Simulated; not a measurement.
The structure in question:

```
Al Ru
1.0
     2.99160    0.00000    0.00000
     0.00000    2.99160    0.00000
     0.00000    0.00000    2.99160
Al Ru
1 1
Direct
  0.50000 0.50000 0.42479
  0.00000 0.00000 0.00000
```

Q: Say what kind of structure these coordinates give.

A: The solid is AlRu. The symmetry is that of P4mm (No. 99), on a primitive tetragonal lattice. In the cell are 1 Al, 1 Ru, which makes 1 formula unit.

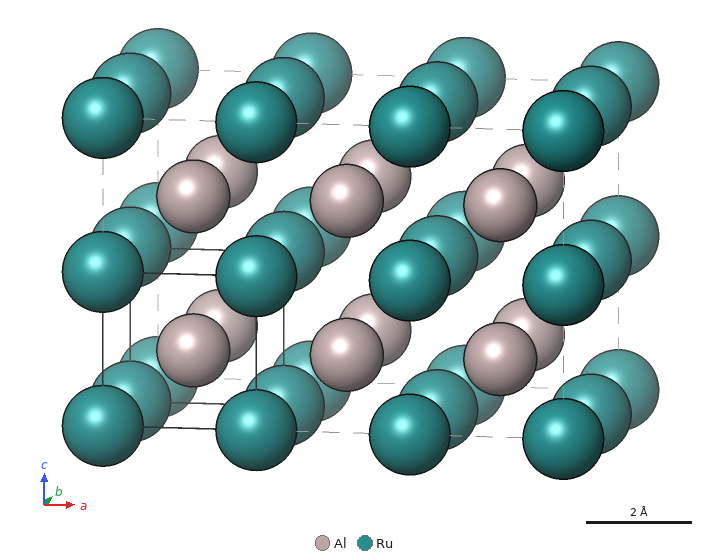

Figure: spheres-only view slightly off an axis. A block of 3×2×2 cells is shown, with one conventional unit cell in solid outline. Colours: aluminium light grey, ruthenium teal.

The structure was taken from a structure as deposited in the Crystallography Open Database. The cell was then strained or its atoms displaced on purpose. A calculation with the program used it as input.

At this level of theory the cell isn't at rest (force components up to 1.7 eV/Å), so its distances can differ from those at equilibrium, the more so the softer the solid.

Time and hardware: the r2SCAN single point behind this (2 atoms in its input) took 3.5 s of wall time on one thread of Arm Neoverse V2, with a peak memory of 0.31 GiB. The host was shared, and the program was a development build.
